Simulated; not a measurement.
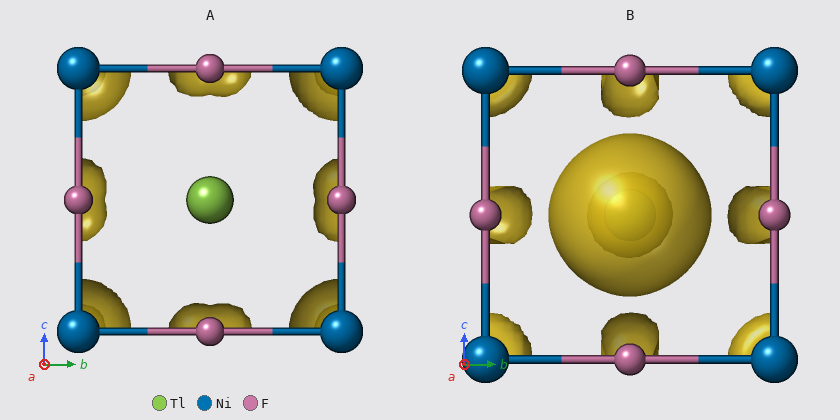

TlNiF$_{3}$: densities of the states in two energy windows, as isosurfaces (each at a level of its own) in the conventional cell.

Space group Pm-3m; the calculation finds a residual pressure of about 6 GPa at this fixed cell; spin-polarised. Net moment 2.0 μB in the 5-atom cell of the calculation; other magnetic orders weren't tried. Effective Hubbard U: 6.2 eV on Ni d. Spin-orbit coupling, left out here, splits and shifts the levels of such heavy elements, by tenths of an eV up to several eV. The cell comes from a database of computed structures, not from a measurement.

Theory: DFT PBE+U, scalar-relativistic, plane waves, PAW.

Core electrons are frozen (PAW), so the fields are smoothed inside the atomic spheres.

### The windows, about the valence-band maximum, are −7.5 to −5.0 eV and −0.6 to 0.0 eV. Which panel shows which?

Panel A: −7.5 to −5.0 eV, the lower third of the upper valence band, mainly Ni 3d (60 %) and F 2p (35 %).
Panel B: −0.6 to 0.0 eV, the top of the valence band, mainly Tl 6s (55 %) and F 2p (45 %).
The characters are Löwdin shares on a minimal set of atomic orbitals.

Run times: of two timed runs behind this (inputs of 5 atoms), the shorter took 13 s of wall time and the longer 40 s, on 2 threads of Arm Neoverse N1. Launch command: `dft run input.yaml --threads 2 --pin off --max-ram 4096MiB --backend cpu --events-out ev --progress --plain --runs-dir out`. The hosts were shared, and the program was a development build.
